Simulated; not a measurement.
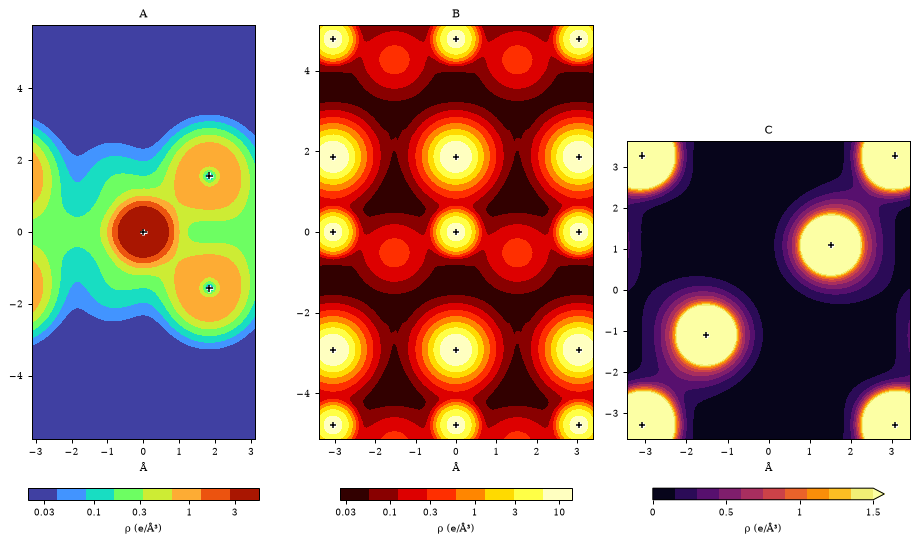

The valence charge density (pseudo) of 3 systems, each on a plane through atoms (crosses mark nuclei in the plane).

Method: DFT, PBE, plane waves, PAW.

System 1: LiF, the (001) plane of the conventional cell. Space group P2₁; a structure from a database of computed crystals, not necessarily the ambient phase; started from the database structure prototype, which need not be the ambient phase; changed on purpose from its base cell (shear xy strain -2.6%); computed pressure about 3 GPa in this cell.

```
Li F
1.0
     1.50637    2.64855    0.00000
     0.00000    0.00000   -4.78523
    -3.08105    0.03944    0.00000
Li F
2 2
Direct
  0.66668 0.61755 0.33082
  0.33332 0.11755 0.66918
  0.66690 0.00745 0.32928
  0.33310 0.50745 0.67072
```

System 2: WS2 (slab), the (110) plane of the calculation cell, a cut from vacuum to vacuum. Started from the 2H monolayer prototype, which need not be the ambient phase.

System 3: ZrSe2, the (110) plane of the conventional cell. Space group P-3m1; started from the 1T (CdI2) bulk prototype, which need not be the ambient phase.

```
CELL_PARAMETERS angstrom
3.78811 0.00000 0.00000
-1.89406 3.28060 0.00000
0.00000 0.00000 6.18006
ATOMIC_POSITIONS crystal
Zr 0.00000 0.00000 0.00000
Se 0.33333 0.66667 0.25381
Se 0.66667 0.33333 0.74619
```

> Match each panel to its system.

Panel A is system 2, WS2: the plane holds W and S. W–S (2.42 Å): ρ is about 0.62 e/Å³ halfway. Panel B is system 1, LiF: the plane holds Li and F. Li–F (1.87 Å): ρ is about 0.41 e/Å³ halfway. Panel C is system 3, ZrSe2: the plane holds Zr and Se. Zr–Se (2.69 Å): the density is about 0.39 e/Å³ at the midpoint.

Wall-clock times: PBE single point (2 runs, 3 to 4 atoms), 9.8 to 9.9 s each on 2 to 4 threads; PBE relaxation (3 atoms), 45 s on 4 threads. They ran on Arm Neoverse N1. Launch command of the longest: `dft run input.yaml --threads 4 --pin off --max-ram 7372MiB --backend cpu --events-out ev --progress --plain --runs-dir out`. The times give a sense of scale, and aren't a controlled comparison. The hosts were shared, so the times are rough. The program was a development build.
